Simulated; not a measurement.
System: a (100) slab cut from TaN (Fm-3m), of composition Ta$_{4}$HN$_{4}$ (not the bulk's), ended by TaN planes, 9 atoms in the cell. Starting structure of the relaxation:

```xyz
9
Lattice="3.1088 0.0000 0.0000 0.0000 3.1088 0.0000 0.0000 0.0000 25.5948" Properties=species:S:1:pos:R:3 pbc="T T T"
Ta    0.0000    0.0000    8.5000
N     1.5544    1.5544    8.5000
Ta    1.5544    1.5544   10.6983
N     0.0000    0.0000   10.6983
Ta    0.0000    0.0000   13.0174
N     1.5544    1.5544   12.8932
Ta    1.5544    1.5544   14.9782
N     0.0000    0.0000   15.3410
H     0.0000    0.0000   16.3610
```

Computed with an electronic-structure code: DFT r2SCAN, scalar-relativistic, plane waves, PAW, no spin polarisation, 9×9×1 k mesh, 500 eV cutoff, Gaussian smearing of 0.1 eV.

What does the potential across the slab give for the work function?

The work function is 1.98 eV at the right face and 3.57 eV at the left. The vacuum level is 1.59 eV higher at the left than at the right, so the slab carries a dipole along its normal; the ramp in the vacuum, at or near the edge of the plot, is the dipole correction that keeps each side flat. The outermost atoms are 8.5 Å apart, which leaves 17.1 Å of vacuum in a cell 25.6 Å high.

The electron count is odd and the run has no spin polarisation, so a magnetic state may lie lower. Spin-orbit coupling is left out, which matters for Ta.

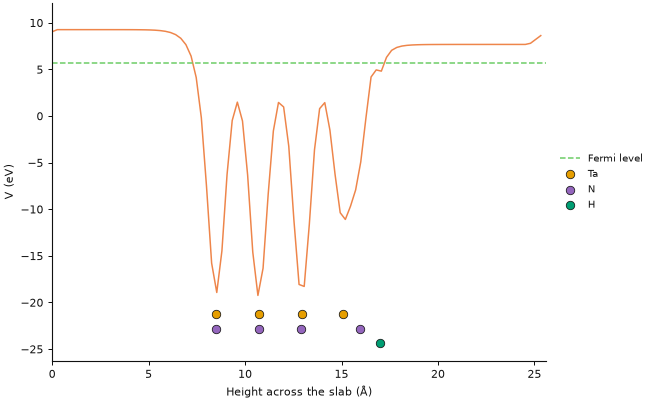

Plane-averaged electrostatic potential energy of an electron across the slab; circles at the bottom mark the heights of the atoms (positions after relaxation).

Time and hardware: the r2SCAN relaxation behind this (9 atoms in its input) took 60 s (wall time) on 2 threads of AMD EPYC 9R45 (Zen 5), with a peak memory of 0.98 GiB. Launch command: `dft run input.yaml --threads 2 --pin off --max-ram 5120MiB --backend cpu --events-out ev --progress --plain --runs-dir out`. The host was shared with other jobs. The program was a development build.
